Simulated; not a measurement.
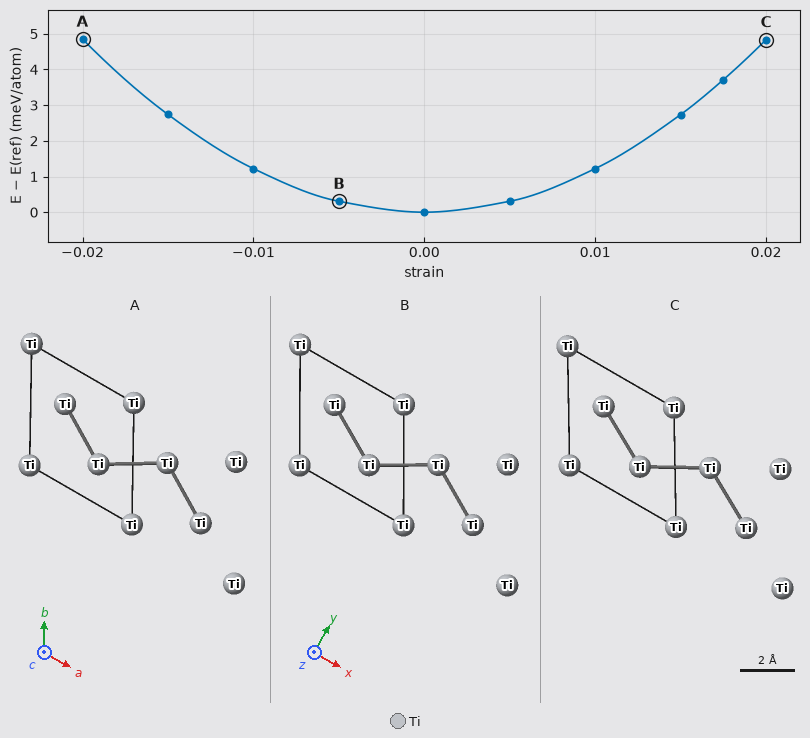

Energy scan for a crystal of Ti (P6/mmm), in which the cell is strained along x and oppositely along y, with the atoms kept at their fractional coordinates. x, y and z are the Cartesian axes of the input. The lettered frames are marked on the plot. Style: ball-and-stick. Shown: the cell of the calculation, repeated 2 × 1 × 3 with one cell outlined, along the c axis.

Level of theory: DFT PBEsol, scalar-relativistic, plane waves, PAW. Set-up: plane-wave cutoff 420 eV; k-point mesh 12 × 12 × 18; occupations gaussian; smearing width 0.15 eV; no spin polarisation. Energies (free energies at the smearing named) are counted from the relaxed crystal.

> What does the scan show?

Of the computed points the lowest is at the strain 0.00, 0.00 meV/atom. The end points stand at 4.85 meV/atom (−0.02) and 4.84 meV/atom (0.02). The curvature at zero strain, (1/V) d²E/dε², is about 240 GPa; it is C₁₁ + C₂₂ − 2C₁₂ with clamped ions. The distortion takes the space group from P6/mmm to Cmmm. At the strain −0.02 the cell of the drawing goes a 4.515 → 4.425 Å, b 4.515 → 4.561 Å, γ 120.0° → 119.0°.

Cost: 10 of the runs behind this (PBEsol single point; inputs of 3 atoms) took 12 to 22 s of wall time each (median 16 s), on one thread of Intel Xeon Platinum 8488C (Sapphire Rapids). The hosts were shared with other jobs. The program was a development build.
